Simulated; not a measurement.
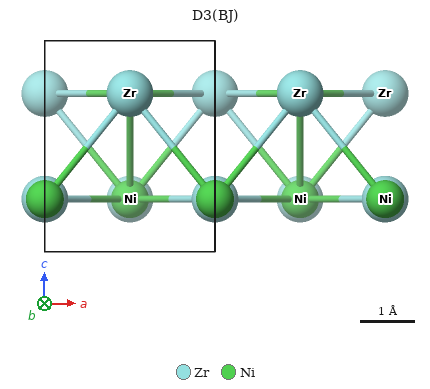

A crystal of ZrNi (set up in Cmcm), relaxed (cell and atoms) with several dispersion corrections. The picture shows the result with D3(BJ). The picture is a ball-and-stick view of the conventional cell (2 times the calculation's cell), repeated 2 × 1 × 1 with one cell outlined, seen along the b axis. Lengths and directions refer to the drawn axes.

Computed with an electronic-structure code: PBEsol, built-in PAW. Settings: plane-wave cutoff 420 eV; k-point mesh 9 × 9 × 7; occupations fermi-dirac; smearing width 0.05 eV; collinear spin; cell and atoms relaxed; force threshold 0.01 eV/Å.

```json
{"dispersion correction": "D3(BJ)", "volume (Å³/atom)": "15.604", "a (Å)": "3.209", "b (Å)": "9.763", "c (Å)": "3.985"}
{"dispersion correction": "none", "volume (Å³/atom)": "?", "a (Å)": "?", "b (Å)": "?", "c (Å)": "?"}
{"dispersion correction": "D3(BJ)-ATM", "volume (Å³/atom)": "15.706", "a (Å)": "3.221", "b (Å)": "9.782", "c (Å)": "3.987"}
{"dispersion correction": "D4", "volume (Å³/atom)": "15.985", "a (Å)": "3.247", "b (Å)": "9.842", "c (Å)": "4.002"}
```

Fill in the missing row.

With none the volume is the largest of the series, above D4 (15.985). The calculation gives 16.156 Å³/atom (a = 3.263 Å, b = 9.879 Å, c = 4.009 Å). In order of volume: D3(BJ) < D3(BJ)-ATM < D4 < none; the spread is 3.5 %.

Each member starts from this one structure; whether another phase lies lower wasn't checked.

Limits of the set-up: only the magnetic order of this start and cell was tried (total moment 0.0 μB per cell).

Cost: 4 timed runs behind this (inputs of 4 atoms) took 3.4 to 3.8 min of wall time each, on one thread of Intel Xeon at 2.3 GHz. For example: PBEsol+D3(BJ) cell relaxation, 3.4 min; PBEsol+D4 cell relaxation, 3.5 min; PBEsol cell relaxation, 3.6 min. The times give a sense of scale, and aren't a controlled comparison. The hosts were shared, so the times are rough. The program was a development build.
